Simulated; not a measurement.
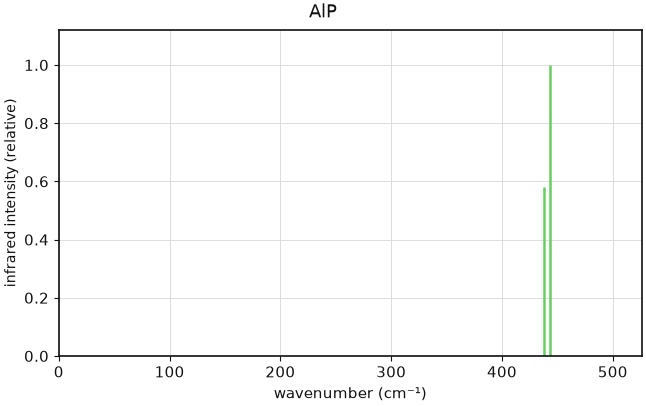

Infrared spectrum of the zone-centre phonons for AlP, space group P6_3mc (No. 186). The spectrum is scaled to its strongest line. These are zero-field (TO) frequencies; inactive modes don't show.

The strongest infrared line is at 443.1 cm⁻¹, followed by 437.5 (58 % of it).

How it was computed, with an electronic-structure code: infrared-active and silent optical phonons at the zone centre of an insulator with atoms at rest in the given cell, intensity summed over the level, zero macroscopic field, imaginary frequencies are negative; PAW. Level: PBE, no spin polarisation.

- wave cutoff: 420 eV
- k mesh: 12×12×4
- occupations: fixed
- pressure: 3 GPa

Structure:
```
CELL_PARAMETERS angstrom
3.84364 0.00000 0.00000
-1.92182 3.32869 0.00000
0.00000 0.00000 6.31161
ATOMIC_POSITIONS crystal
Al 0.33333 0.66667 0.00014
Al 0.66667 0.33333 0.50014
P 0.33333 0.66667 0.37486
P 0.66667 0.33333 0.87486
```

Note: response not fully shown to be converged on the k mesh.

The PBE phonon run behind this took 2.9 min of wall time on one thread of Arm Neoverse V1, with a peak memory of 0.91 GiB. Launch command: `dft run input.yaml --threads 1 --pin off --max-ram 3072MiB --backend cpu --events-out ev --progress --plain --runs-dir out`. The host was shared, so the time is rough. The program was a development build.
